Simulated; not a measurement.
```cif
data_structure
_symmetry_space_group_name_H-M 'P 1'
_symmetry_Int_Tables_number 1
_cell_length_a 5.5760
_cell_length_b 5.5760
_cell_length_c 5.5760
_cell_angle_alpha 90.000
_cell_angle_beta 90.000
_cell_angle_gamma 90.000
_cell_volume 173.37
loop_
_atom_site_label
_atom_site_type_symbol
_atom_site_fract_x
_atom_site_fract_y
_atom_site_fract_z
_atom_site_occupancy
Lu1 Lu 0.00000 0.00000 0.00000 1
Lu2 Lu 0.50000 0.50000 0.00000 1
Lu3 Lu 0.50000 0.00000 0.50000 1
Lu4 Lu 0.00000 0.50000 0.50000 1
Se1 Se 0.50000 0.00000 0.00000 1
Se2 Se 0.00000 0.50000 0.00000 1
Se3 Se 0.00000 0.00000 0.50000 1
Se4 Se 0.50000 0.50000 0.50000 1
```

Space group Fm-3m; the calculation finds a residual pressure of about 3 GPa at this fixed cell.

The calculation used DFT PBE, scalar-relativistic, plane waves, PAW.

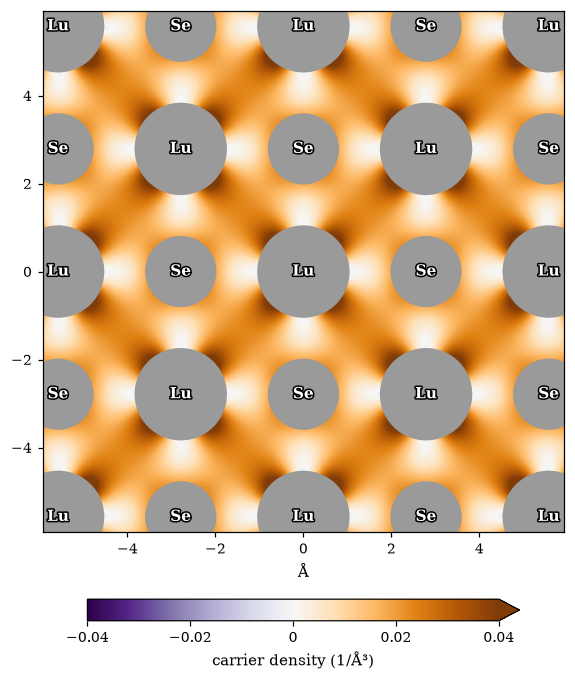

LuSe. Where the hole sits when 0.5 electron is taken from the 2-atom cell of the calculation (uniform compensating background, atoms fixed); the change of density for each carrier, counted positive where the carrier is: a map on the (001) plane of the conventional cell, with grey discs over the atomic cores. Cores are masked to 1.0 Å (Lu) and 0.8 Å (Se).

The plotted fields are those of the smooth pseudo-waves, so they aren't physical inside the PAW spheres.

Question: Describe the change of density.

Answer: The hole is spread through the whole cell, and no element is preferred much beyond its share of the volume, though the map shows lobes and thin regions outside the cores.
- Over the whole cell, outside the cores, it is densest at the edge of the masked core of Lu.
- The counter-flow of charge adds up to under 0.1 e for each carrier.
- These are shares of the net change, screening included; the states that take the carrier can be more concentrated.
- This is very heavy doping, far beyond the dilute limit.

Timing: two timed runs behind this (inputs of 2 atoms) took 26 s of wall time each, on one thread of Arm Neoverse N1. Launch command: `dft run input.yaml --threads 1 --pin off --max-ram 2560MiB --backend cpu --events-out ev --progress --plain --runs-dir out`. The hosts were shared with other jobs. The program was a development build.
